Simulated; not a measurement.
# GeS: the equilibrium cell, part 2 of 3

Aim: relax the cell and atoms of GeS.

DFT PBEsol, scalar-relativistic, plane waves, PAW. Earlier steps stand in the parts before.

**3. Full relaxation**

input.yaml reads:

```yaml
crystal:
  lattice:
    - [10.78075161, 0.0, 0.0]
    - [0.0, 3.60314037, 0.0]
    - [0.0, 0.0, 4.52312513]
  atoms:
    - { symbol: Ge, position: [0.87224634, 0.25, 0.36689105] }
    - { symbol: Ge, position: [0.12775366, 0.75, 0.63310895] }
    - { symbol: Ge, position: [0.62775366, 0.75, 0.86689105] }
    - { symbol: Ge, position: [0.37224634, 0.25, 0.13310895] }
    - { symbol: S, position: [0.65483072, 0.25, 0.51478817] }
    - { symbol: S, position: [0.34516928, 0.75, 0.48521183] }
    - { symbol: S, position: [0.84516928, 0.75, 0.01478817] }
    - { symbol: S, position: [0.15483072, 0.25, 0.98521183] }
basis:
  ecutwfc: 420
kpoints:
  mp_grid: { grid: [4, 8, 6] }
hamiltonian:
  xc: pbesol
scf:
  occupations: { method: gaussian, width: 0.02 }
output:
  forces: true
  stress: true
  eigenvalues: true
  write_density: true
  write_potential: true
  elf: true
  volumetric_format: npy
relax:
  adjacent_minimum: "off"
  f_tol: 0.005
  max_steps: 80
  cell: { stress_tol: 0.05 }
```

Launch:

```
> dft run input.yaml --threads 2 --pin off --max-ram 5120MiB --backend cpu --events-out ev --progress --plain --runs-dir out
```

Log:

```text
Warning: RAYON_NUM_THREADS=2 ignored (pool sized by the plan → 2); use --threads N
Engine: dft, aarch64-unknown-linux-gnu
Pseudopotentials: kind: paw
Pseudopotential: Ge, paw, valence charge 14, recommended cutoff 420 eV (normal), Ge.paw
Pseudopotential: S, paw, valence charge 6, recommended cutoff 420 eV (normal), S.paw
Functional definition: PBEsol
  exchange = pbesol_x
  correlation = pbesol_c
Crystal: 8 atoms, lattice volume = 175.699 Å³
Basis set: ecut = 420 eV, 3451 PW (Γ), exchange–correlation on 150×50×64 points (8 copies of the dense FFT grid, shifted against one another)
Bands: 48, of which v1, the nominal top of the filled ones, is band 40 counted from 1 (39 counted from 0)
Symmetry: 8 space group operations
Space group: Pnma (ITA 62), of the structure as read, at distance tolerance 5.6e-5 Å
k-points: 60 of 192
Non-local potential: Ge, projectors of the file, l = 0: 2, l = 1: 2, l = 2: 3, l = 3: 1
Non-local potential: S, projectors of the file, l = 0: 2, l = 1: 2, l = 2: 2
PAW form: soft (Blöchl's): semilocal exchange-correlation on the pseudo side does not see the compensation charge
PAW frozen core: Ge, regenerated for the run's functional, and the local potential with it (the file was generated under x = pbe(κ = 0.804, μ = 0.2195149727645171), c = pbe(β = 0.06672455060314922))
PAW frozen core: S, regenerated for the run's functional, and the local potential with it (the file was generated under x = pbe(κ = 0.804, μ = 0.2195149727645171), c = pbe(β = 0.06672455060314922))
PAW one-centre angular grid: Ge, 590 points (default); XC on 64 Gauss nodes
PAW one-centre angular grid: S, 110 points (default); XC on 64 Gauss nodes
Initial density: superposition of atomic densities (neutral atoms: chi_scale 0, normalization atom), corrected by the library's trained network
Initial wavefunctions: pseudopotential atomic-orbital guess
Functional: x = pbesol(κ = 0.804, μ = 0.12345679012345678), c = pbesol(β = 0.046)
SCF iter   1: F=—  HF=-20555.854814 eV  |F-HF|=—  |Δ(HF+E_count)|=         —  Δρ=5.40e-3  dr2=1.03e-1  ethr=1.77e-3  ⟨swp⟩=6.5  Hψ=11115  notcnv=0  defer=1
preconditioner: auto → Resta (q_TF=auto, 2.393 Å⁻¹)  ε∞=2.9  [insulator: Δε(μ)=0.980 eV  Ē_g=18.070 eV  σ=0.020 eV  W_gap=1.00  n_scr=44 (ndim 8)  ℏωp=25.1 eV  f_vac=0.000  D(μ)=0.00/eV (n_scr^D=0)  ε∞_Penn≈2.9]
SCF iter   2: F=—  HF=-20555.826059 eV  |F-HF|=—  |Δ(HF+E_count)|=   2.88e-2  Δρ=1.45e-3  dr2=4.09e-3  ethr=1.29e-4  ⟨swp⟩=2.2  Hψ=4279  notcnv=0  defer=177
SCF iter   3: F=—  HF=-20555.825617 eV  |F-HF|=—  |Δ(HF+E_count)|=   4.42e-4  Δρ=6.58e-4  dr2=6.70e-4  ethr=5.11e-6  ⟨swp⟩=3.0  Hψ=5194  notcnv=0  defer=177
SCF iter   4: F=—  HF=-20555.825701 eV  |F-HF|=—  |Δ(HF+E_count)|=   8.43e-5  Δρ=1.77e-4  dr2=5.28e-5  ethr=8.38e-7  ⟨swp⟩=2.9  Hψ=5162  notcnv=0  defer=177
SCF iter   5: F=—  HF=-20555.825610 eV  |F-HF|=—  |Δ(HF+E_count)|=   9.15e-5  Δρ=4.50e-5  dr2=2.57e-6  ethr=6.60e-8  ⟨swp⟩=2.0  Hψ=5103  notcnv=0  defer=177
SCF iter   6: F=—  HF=-20555.825613 eV  |F-HF|=—  |Δ(HF+E_count)|=   2.68e-6  Δρ=1.45e-5  dr2=2.24e-7  ethr=3.22e-9  ⟨swp⟩=2.0  Hψ=5099  notcnv=0  defer=177
SCF iter   7: F=-20555.825613 eV  HF=-20555.825613 eV  |F-HF|=3.69e-9  |Δ(HF+E_count)|=   3.46e-7  Δρ=1.52e-6  dr2=3.26e-9  ethr=1.25e-10  ⟨swp⟩=12.6  Hψ=18951  notcnv=0
SCF 1 converged in 7 iterations: F = -20555.825613 eV  dr2 = 3.26e-9
relax step   1: F+E_penalty+E_count = -20555.82561302 eV  Δ(F+E_penalty+E_count) = +0.000e0 eV  max|allowed force component| = 1.418e-1 eV/Å  Δτ_max = 0.0000 Å  P = -1.400 GPa  Ω = 175.699 Å³  (7 SCF iters, dr2 threshold 1.00e-7 eV, accepted)
Crystal: 8 atoms, lattice volume = 157.395 Å³
Basis set: ecut = 420 eV, 3067 PW (Γ), exchange–correlation on 150×50×64 points (8 copies of the dense FFT grid, shifted against one another)
Initial density: handed on by an earlier stage of this run
Initial wavefunctions: those handed on with the density
iter 1 solved again at ethr=5.55e-5 eV; its pass at ethr=3.10e-3 eV (dr2=4.44e-2 eV) is discarded
SCF iter   1: F=—  HF=-20555.976605 eV  |F-HF|=—  |Δ(HF+E_count)|=         —  Δρ=6.22e-3  dr2=4.59e-2  ethr=5.55e-5  ⟨swp⟩=2.0  Hψ=13341  notcnv=0
preconditioner: auto → Resta (q_TF=auto, 2.437 Å⁻¹)  ε∞=3.1  [insulator: Δε(μ)=0.895 eV  Ē_g=18.207 eV  σ=0.020 eV  W_gap=1.00  n_scr=42 (ndim 8)  ℏωp=26.5 eV  f_vac=0.000  D(μ)=0.00/eV (n_scr^D=0)  ε∞_Penn≈3.1]
SCF iter   2: F=—  HF=-20555.968850 eV  |F-HF|=—  |Δ(HF+E_count)|=   7.75e-3  Δρ=3.29e-3  dr2=1.00e-2  ethr=5.55e-5  ⟨swp⟩=2.3  Hψ=3765  notcnv=0
SCF iter   3: F=—  HF=-20555.967369 eV  |F-HF|=—  |Δ(HF+E_count)|=   1.48e-3  Δρ=5.04e-4  dr2=3.56e-4  ethr=1.25e-5  ⟨swp⟩=2.3  Hψ=4289  notcnv=0
SCF iter   4: F=—  HF=-20555.967376 eV  |F-HF|=—  |Δ(HF+E_count)|=   7.32e-6  Δρ=1.30e-4  dr2=2.17e-5  ethr=4.45e-7  ⟨swp⟩=2.0  Hψ=5280  notcnv=0
SCF iter   5: F=—  HF=-20555.967364 eV  |F-HF|=—  |Δ(HF+E_count)|=   1.20e-5  Δρ=5.85e-5  dr2=3.82e-6  ethr=2.72e-8  ⟨swp⟩=2.0  Hψ=5280  notcnv=0
SCF iter   6: F=-20555.967365 eV  HF=-20555.967365 eV  |F-HF|=9.70e-8  |Δ(HF+E_count)|=   5.46e-7  Δρ=1.65e-5  dr2=4.06e-7  ethr=1.00e-9  ⟨swp⟩=10.4  Hψ=23606  notcnv=0
SCF 2 converged in 6 iterations: F = -20555.967365 eV  dr2 = 4.06e-7
relax step   2: F+E_penalty+E_count = -20555.96736506 eV  Δ(F+E_penalty+E_count) = -1.418e-1 eV  max|allowed force component| = 7.863e-2 eV/Å  Δτ_max = 0.1013 Å  P = +0.983 GPa  Ω = 157.395 Å³  energy of the carried Pulay correction = +2.005e-3 eV  (6 SCF iters, dr2 threshold 8.00e-7 eV, accepted)
Crystal: 8 atoms, lattice volume = 157.287 Å³
Basis set: ecut = 420 eV, 3041 PW (Γ), exchange–correlation on 150×50×64 points (8 copies of the dense FFT grid, shifted against one another)
iter 1 solved again at ethr=1.34e-5 eV; its pass at ethr=3.10e-3 eV (dr2=1.07e-2 eV) is discarded
SCF iter   1: F=—  HF=-20556.006009 eV  |F-HF|=—  |Δ(HF+E_count)|=         —  Δρ=3.70e-3  dr2=1.09e-2  ethr=1.34e-5  ⟨swp⟩=2.3  Hψ=15507  notcnv=0
preconditioner: auto → Resta (q_TF=auto, 2.438 Å⁻¹)  ε∞=3.1  [insulator: Δε(μ)=0.986 eV  Ē_g=18.245 eV  σ=0.020 eV  W_gap=1.00  n_scr=42 (ndim 8)  ℏωp=26.5 eV  f_vac=0.000  D(μ)=0.00/eV (n_scr^D=0)  ε∞_Penn≈3.1]
SCF iter   2: F=—  HF=-20556.004851 eV  |F-HF|=—  |Δ(HF+E_count)|=   1.16e-3  Δρ=1.98e-3  dr2=3.06e-3  ethr=1.34e-5  ⟨swp⟩=2.0  Hψ=3300  notcnv=0
SCF iter   3: F=—  HF=-20556.004703 eV  |F-HF|=—  |Δ(HF+E_count)|=   1.48e-4  Δρ=2.12e-4  dr2=6.81e-5  ethr=3.82e-6  ⟨swp⟩=2.8  Hψ=5413  notcnv=0
SCF iter   4: F=—  HF=-20556.004698 eV  |F-HF|=—  |Δ(HF+E_count)|=   5.43e-6  Δρ=5.26e-5  dr2=4.09e-6  ethr=8.51e-8  ⟨swp⟩=2.2  Hψ=3954  notcnv=0
SCF iter   5: F=-20556.004698 eV  HF=-20556.004698 eV  |F-HF|=3.60e-8  |Δ(HF+E_count)|=   1.56e-7  Δρ=1.37e-5  dr2=2.62e-7  ethr=1.00e-9  ⟨swp⟩=10.1  Hψ=23650  notcnv=0
the search or the solves at the SCF's close seem to have found levels that the self-consistency loop had missed (the run counts 1). By its estimate they hold under 1e-12 electrons; where the run keeps them, the occupations were computed again with them
SCF 3 converged in 5 iterations: F = -20556.004698 eV  dr2 = 2.62e-7
  Residual-converged pass: ⟨swp⟩=1.0  Hψ=3120  notcnv=0  max |occ|·‖R‖ = 7.0e-9 eV (tolerance 1.0e-8 eV)  dr2=2.62e-7  dr2_onsite=1.24e-7  max |Δocc| = 3.8e-276
relax step   3: F+E_penalty+E_count = -20556.00469791 eV  Δ(F+E_penalty+E_count) = -3.733e-2 eV  max|allowed force component| = 7.247e-2 eV/Å  Δτ_max = 0.0566 Å  P = +0.616 GPa  Ω = 157.287 Å³  energy of the carried Pulay correction = +2.018e-3 eV  (5 SCF iters, dr2 threshold 8.00e-7 eV, accepted)
[... 10 lines left out ...]
relax step   4: F+E_penalty+E_count = -20556.01982448 eV  Δ(F+E_penalty+E_count) = -1.513e-2 eV  max|allowed force component| = 7.192e-2 eV/Å  Δτ_max = 0.0630 Å  P = -0.242 GPa  Ω = 157.201 Å³  energy of the carried Pulay correction = +2.028e-3 eV  (5 SCF iters, dr2 threshold 8.00e-7 eV, accepted)
[... 11 lines left out ...]
relax step   5: F+E_penalty+E_count = -20556.02357391 eV  Δ(F+E_penalty+E_count) = -3.749e-3 eV  max|allowed force component| = 3.337e-2 eV/Å  Δτ_max = 0.0300 Å  P = +0.009 GPa  Ω = 156.548 Å³  energy of the carried Pulay correction = +2.104e-3 eV  (5 SCF iters, dr2 threshold 4.86e-7 eV, accepted)
[... 10 lines left out ...]
relax step   6: F+E_penalty+E_count = -20556.02506092 eV  Δ(F+E_penalty+E_count) = -1.487e-3 eV  max|allowed force component| = 1.300e-2 eV/Å  Δτ_max = 0.0237 Å  P = -0.024 GPa  Ω = 156.477 Å³  energy of the carried Pulay correction = +2.112e-3 eV  (5 SCF iters, dr2 threshold 6.96e-8 eV, accepted)
[... 10 lines left out ...]
relax step   7: F+E_penalty+E_count = -20556.02524114 eV  Δ(F+E_penalty+E_count) = -1.802e-4 eV  max|allowed force component| = 1.289e-2 eV/Å  Δτ_max = 0.0118 Å  P = +0.116 GPa  Ω = 156.292 Å³  energy of the carried Pulay correction = +2.133e-3 eV  (6 SCF iters, dr2 threshold 2.28e-8 eV, accepted)
[... 8 lines left out ...]
relax step   8: F+E_penalty+E_count = -20556.02536566 eV  Δ(F+E_penalty+E_count) = -1.245e-4 eV  max|allowed force component| = 1.721e-3 eV/Å  Δτ_max = 0.0019 Å  P = -0.018 GPa  Ω = 156.529 Å³  energy of the carried Pulay correction = +2.106e-3 eV  (4 SCF iters, dr2 threshold 7.22e-8 eV, accepted)
Basis set: ecut = 420 eV, 3043 PW (Γ), exchange–correlation on 144×50×60 points (8 copies of the dense FFT grid, shifted against one another)
Initial wavefunctions: pseudopotential atomic-orbital guess (no wavefunctions were taken with the density)
iter 1 solved again at ethr=1.64e-7 eV; its pass at ethr=3.10e-3 eV (dr2=1.31e-4 eV) is discarded
SCF iter   1: F=—  HF=-20556.022729 eV  |F-HF|=—  |Δ(HF+E_count)|=         —  Δρ=3.24e-4  dr2=4.86e-6  ethr=1.64e-7  ⟨swp⟩=2.9  Hψ=17673  notcnv=0
preconditioner: auto → Resta (q_TF=auto, 2.440 Å⁻¹)  ε∞=3.1  [insulator: Δε(μ)=0.828 eV  Ē_g=18.226 eV  σ=0.020 eV  W_gap=1.00  n_scr=42 (ndim 8)  ℏωp=26.5 eV  f_vac=0.000  D(μ)=0.00/eV (n_scr^D=0)  ε∞_Penn≈3.1]
SCF iter   2: F=—  HF=-20556.022971 eV  |F-HF|=—  |Δ(HF+E_count)|=   2.42e-4  Δρ=1.69e-4  dr2=2.75e-6  ethr=6.08e-9  ⟨swp⟩=2.0  Hψ=5011  notcnv=0
SCF iter   3: F=—  HF=-20556.023063 eV  |F-HF|=—  |Δ(HF+E_count)|=   9.14e-5  Δρ=4.83e-5  dr2=2.23e-7  ethr=3.44e-9  ⟨swp⟩=2.3  Hψ=5325  notcnv=0
SCF iter   4: F=—  HF=-20556.023071 eV  |F-HF|=—  |Δ(HF+E_count)|=   7.94e-6  Δρ=3.26e-6  dr2=5.45e-9  ethr=2.78e-10  ⟨swp⟩=2.1  Hψ=4260  notcnv=0
SCF iter   5: F=—  HF=-20556.023071 eV  |F-HF|=—  |Δ(HF+E_count)|=   2.05e-8  Δρ=9.62e-7  dr2=4.52e-10  ethr=6.81e-12  ⟨swp⟩=2.0  Hψ=5280  notcnv=0
SCF iter   6: F=-20556.023071 eV  HF=-20556.023071 eV  |F-HF|=1.31e-10  |Δ(HF+E_count)|=   2.38e-9  Δρ=2.14e-7  dr2=1.35e-11  ethr=1.00e-12  ⟨swp⟩=6.0  Hψ=13268  notcnv=0
SCF 9 converged in 6 iterations: F = -20556.023071 eV  dr2 = 1.35e-11
relax step   9: F+E_penalty+E_count = -20556.02307064 eV  Δ(F+E_penalty+E_count) = +2.295e-3 eV  max|allowed force component| = 1.654e-3 eV/Å  Δτ_max = 0.0000 Å  P = -0.014 GPa  Ω = 156.529 Å³  stress off target by 2.69e-2 GPa  SCF on the basis re-selected at this cell (its energy is not comparable with the rows above)  (6 SCF iters)
basis re-selected at this cell: Δ(F+E_penalty+E_count) = +2.295e-3 eV, ΔP = +0.003 GPa vs the last step (what re-selecting the basis moved, of the pressure what is left beyond the Pulay correction that the steps carried, after the strain that the cell walked since its last selection, with what the two solves' SCF thresholds leave and, on support functions, any second-order correction that the steps lacked; it is no measure of the basis error at this ecutwfc). The dense FFT grid was sized anew with the basis: this SCF ran on 72×25×30 points, the steps before it on 75×25×32, so part of this shift can come from that change (see relax.cell in the input reference). This SCF's stress stands 2.69e-2 GPa from its target on what of the cell is left free (relax.cell.stress_tol is 5.00e-2 GPa) and its largest allowed force component is 1.65e-3 eV/Å (relax.f_tol is 5.00e-3 eV/Å): within both
SCF converged after 6 iterations
Free energy (F): -20556.023071 eV
Harris-Foulkes:  -20556.023071 eV  (|F-HF|=1.31e-10)
Internal energy: -20556.023071 eV  (E = F + TS)
E sigma→0 (E₀):  -20556.023071 eV
Fermi energy:    8.590470 eV
--- Per-component energies (eV) ---
  E_band       = -560.208713
  E_kinetic    = 865.556915
  E_local      = -10033.403949  (includes V_loc(G=0)·N_el)
  E_nonlocal   = 1779.516644
  E_hartree    = 4336.870218
  E_xc         = -684.022500
  E_vxc        = -607.264768  (∫ρ·V_xc dr)
  E_paw        = -10234.489000  (= ΣΔE_a)
  E_vpaw       = -1238.355126  (= ΣTr[D̂ρ^β])
  E_aug_tail   = 0.001148  (compensation charges beyond the density's cutoff)
  E_ewald      = -6589.972088
  E_core_change = 3.919542  (= ΣΔE_core)
  E_smearing   = -0.000000  (= −TS)
  E_closure    = 0.000000  (closes the sum)
  Σ components = -20556.023071   (vs F -20556.023071, Δ=0.00e0)
--- Forces (eV/Å), atoms counted from 1 ---
  atom   1  Ge    -0.00144370     0.00000000    -0.00165355
  atom   2  Ge     0.00144370     0.00000000     0.00165355
  atom   3  Ge     0.00144370     0.00000000    -0.00165355
  atom   4  Ge    -0.00144370     0.00000000     0.00165355
  atom   5  S      0.00146725     0.00000000     0.00145653
  atom   6  S     -0.00146725     0.00000000    -0.00145653
  atom   7  S     -0.00146725     0.00000000     0.00145653
  atom   8  S      0.00146725     0.00000000    -0.00145653
  max |Σ_I F_I| component: 4.34e-19 eV/Å
--- Stress (GPa, compression-positive) ---
       -0.026880       0.000000       0.000000
        0.000000      -0.001798       0.000000
        0.000000       0.000000      -0.014538
  P = ⅓ Tr σ = -0.0144 GPa (-0.144 kbar)
--- Band table (eV; the first three rows and the last of 60) ---
  k-point 0: bands = ["-16.3104", "-16.3048", "-16.3019", "-16.2986", "-16.2983", "-16.2964", "-16.2959", "-16.2939", "-16.2721", "-16.2716", "-16.2691", "-16.2648", "-16.2644", "-16.2640", "-16.2444", "-16.2435", "-16.2428", "-16.2388", "-16.2387", "-16.2377", "-6.7038", "-6.2099", "-5.0619", "-4.1995", "0.0883", "0.8467", "1.9983", "3.0220", "3.2248", "3.9928", "4.3141", "4.3696", "4.3861", "4.8672", "5.6955", "6.0233", "6.4258", "7.1578", "7.2535", "7.9502", "9.0040", "10.7676", "10.9178", "11.1997", "11.3159", "11.7610", "12.0547", "13.0027"]
  k-point 1: bands = ["-16.3097", "-16.3043", "-16.3023", "-16.2991", "-16.2987", "-16.2971", "-16.2959", "-16.2941", "-16.2710", "-16.2700", "-16.2689", "-16.2651", "-16.2643", "-16.2635", "-16.2445", "-16.2431", "-16.2423", "-16.2396", "-16.2390", "-16.2380", "-6.5433", "-6.0597", "-5.0321", "-4.2652", "-0.4853", "0.6479", "1.6052", "2.1553", "2.8550", "4.3304", "4.5359", "4.9629", "5.0161", "5.3760", "5.7613", "6.4196", "6.4577", "6.8305", "7.6786", "7.8966", "9.1094", "10.4849", "10.9778", "11.0012", "11.2102", "11.3335", "12.3250", "12.5273"]
  k-point 2: bands = ["-16.3078", "-16.3035", "-16.3031", "-16.2998", "-16.2997", "-16.2987", "-16.2958", "-16.2948", "-16.2682", "-16.2681", "-16.2667", "-16.2660", "-16.2643", "-16.2630", "-16.2443", "-16.2423", "-16.2413", "-16.2413", "-16.2399", "-16.2390", "-6.0971", "-5.6418", "-5.0953", "-4.5465", "-1.0984", "0.1237", "0.3699", "1.5001", "2.9588", "4.6511", "4.9891", "5.4156", "5.8191", "5.8537", "6.0877", "6.2886", "6.6172", "7.6462", "7.7234", "8.1766", "9.5256", "9.7770", "10.1135", "10.4595", "10.7339", "11.3471", "11.5132", "11.8566"]
  k-point 59: bands = ["-16.3082", "-16.3082", "-16.3082", "-16.3082", "-16.2905", "-16.2905", "-16.2905", "-16.2905", "-16.2700", "-16.2700", "-16.2700", "-16.2700", "-16.2558", "-16.2558", "-16.2558", "-16.2558", "-16.2347", "-16.2347", "-16.2347", "-16.2347", "-4.4954", "-4.4954", "-4.4954", "-4.4954", "0.0597", "0.0597", "0.0597", "0.0597", "2.9850", "2.9850", "2.9850", "2.9850", "3.7378", "3.7378", "3.7378", "3.7378", "6.5617", "6.5617", "6.5617", "6.5617", "10.8360", "10.8360", "10.8360", "10.8360", "13.2661", "13.2661", "13.2661", "13.2661"]
--- Relaxed structure (8 steps of the walk, 8 accepted, 1 SCFs on fresh bases) ---
  F+E_penalty+E_count = -20556.02307064 eV   max|allowed force component| = 1.654e-3 eV/Å   (the final SCF, on the basis selected at the relaxed cell)
  cell:  # Å, volume = 156.5290 Å³
    - [10.298143941433997, 0.0, 0.0]
    - [0.0, 3.6631586677852175, 0.0]
    - [0.0, 0.0, 4.149349699955414]
  atoms:
    - { symbol: Ge, position: [0.8806427324026251, 0.25, 0.37998490949687] }
    - { symbol: Ge, position: [0.11935726759737475, 0.7500000000000001, 0.6200150905031299] }
    - { symbol: Ge, position: [0.6193572675973747, 0.7500000000000001, 0.8799849094968699] }
    - { symbol: Ge, position: [0.3806427324026254, 0.25, 0.12001509050312993] }
    - { symbol: S, position: [0.647675061620292, 0.25, 0.4947373530233358] }
    - { symbol: S, position: [0.3523249383797082, 0.7500000000000001, 0.5052626469766641] }
    - { symbol: S, position: [0.8523249383797082, 0.7500000000000001, -0.005262646976664016] }
    - { symbol: S, position: [0.14767506162029193, 0.25, 1.0052626469766635] }
```

It took 2.9 min on 2 threads of Arm Neoverse V1, shared host; peak memory 0.69 GiB.

Step by step:

| step | energy from step 1 (eV/cell) | largest force component (eV/Å) | pressure (GPa) | volume (Å³) |
| --- | --- | --- | --- | --- |
| 1 | 0.0000 | 0.1418 | -1.40 | 175.70 |
| 2 | -0.1418 | 0.0786 | 0.98 | 157.39 |
| 3 | -0.1791 | 0.0725 | 0.62 | 157.29 |
| 4 | -0.1942 | 0.0719 | -0.24 | 157.20 |
| 5 | -0.1980 | 0.0334 | 0.01 | 156.55 |
| 6 | -0.1994 | 0.0130 | -0.02 | 156.48 |
| 7 | -0.1996 | 0.0129 | 0.12 | 156.29 |
| 8 | -0.1998 | 0.0017 | -0.02 | 156.53 |
| 9 | -0.1975 | 0.0017 | -0.01 | 156.53 |

Step 1 is the start. Step 9 repeats the geometry before it on a plane-wave basis chosen anew for that cell, so its energy need not be comparable with the rows above.

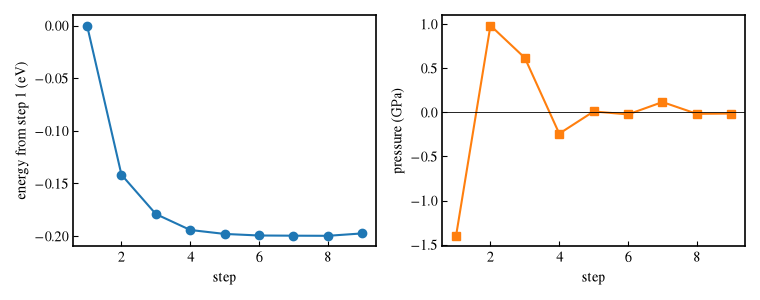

Energy and pressure along the relaxation.

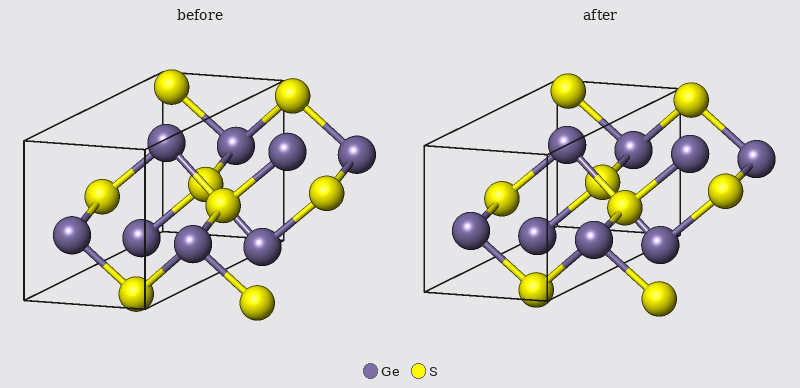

Before and after, at one scale.

|  | before | after | change |
| --- | --- | --- | --- |
| a (Å) | 10.781 | 10.298 | -4.5 % |
| b (Å) | 3.603 | 3.663 | +1.7 % |
| c (Å) | 4.523 | 4.149 | -8.3 % |
| volume (Å³/atom) | 21.96 | 19.57 | -10.9 % |
| shortest distance (Å) | 2.422 | 2.446 | +1.0 % |
| space group (0.01 Å) | Pnma | Pnma | same |

Forces and stress were held to the start's 8 operations: a distortion of lower symmetry was not tested.

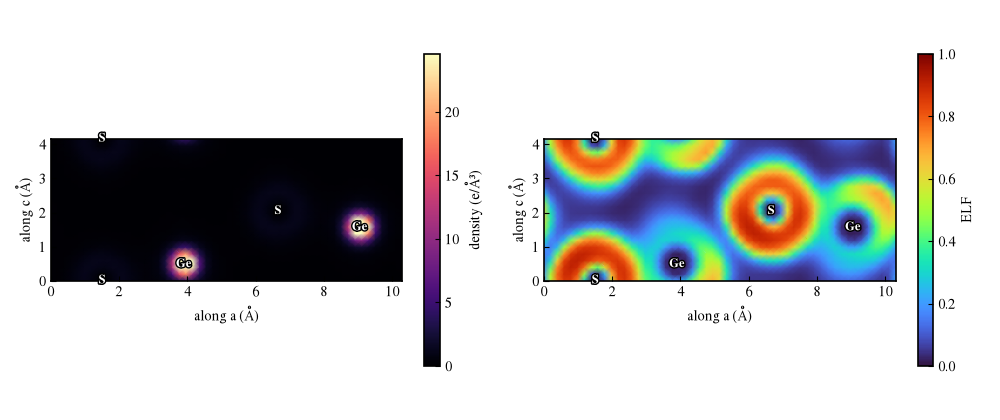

Density (left) and ELF (right) in a lattice plane of the grid's cell (edges 10.30 and 4.15 Å, at 0.250 of the third edge), which holds Ge and S. Only atoms in the plane are labelled; the density scale stops at 24.56 e/Å³. Both are smooth fields of the valence electrons: close to the nuclei they are not physical.

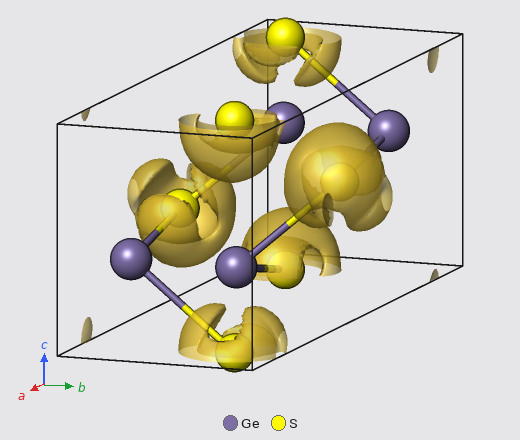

Surface of ELF = 0.82, drawn in one cell.

The highest ELF values outside the cores: 0.91 in the shell around S, 0.8 Å from S; 0.88 on the S–Ge line, 0.8 Å from S; 0.71 beside Ge, off the lines to its neighbours, 1.2 Å from Ge.

(Continued in part 3 of 3.)
